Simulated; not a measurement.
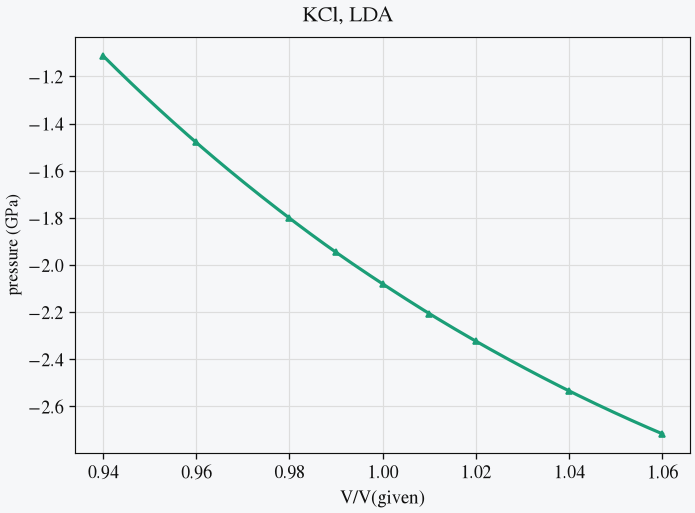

Caption: Pressure against V/V(given) for KCl, space group Fm-3m (No. 225).

V(given) is 31.44 Å³/atom.

The pressure falls from −1.112 GPa at V/V(given) 0.94 to −2.716 GPa at 1.06.

How it was computed, with an electronic-structure code: periodic Kohn-Sham DFT of a crystal at fixed atoms, scaled to the stated factor times the given cell; pressure positive in compression. Level: LDA.

method all-electron PAW; relativity scalar; k mesh 7×7×7; occupations Fermi–Dirac; smearing width 0.03 eV; nucleus Gaussian.

Structure:
```
K Cl
1.0
     0.00000    3.15610    3.15610
     3.15610    0.00000    3.15610
     3.15610    3.15610    0.00000
K Cl
1 1
Direct
  0.00000 0.00000 0.00000
  0.50000 0.50000 0.50000
```

Caveats: the volumes run don't bracket the minimum of the energy, so any equilibrium value is extrapolated.

Timing: 9 timed runs behind this (inputs of 2 atoms) took 2.7 to 6.2 s of wall time each (median 3.1 s), on one thread of Arm Neoverse V1. The hosts were shared, so the times are rough. The program was a development build.
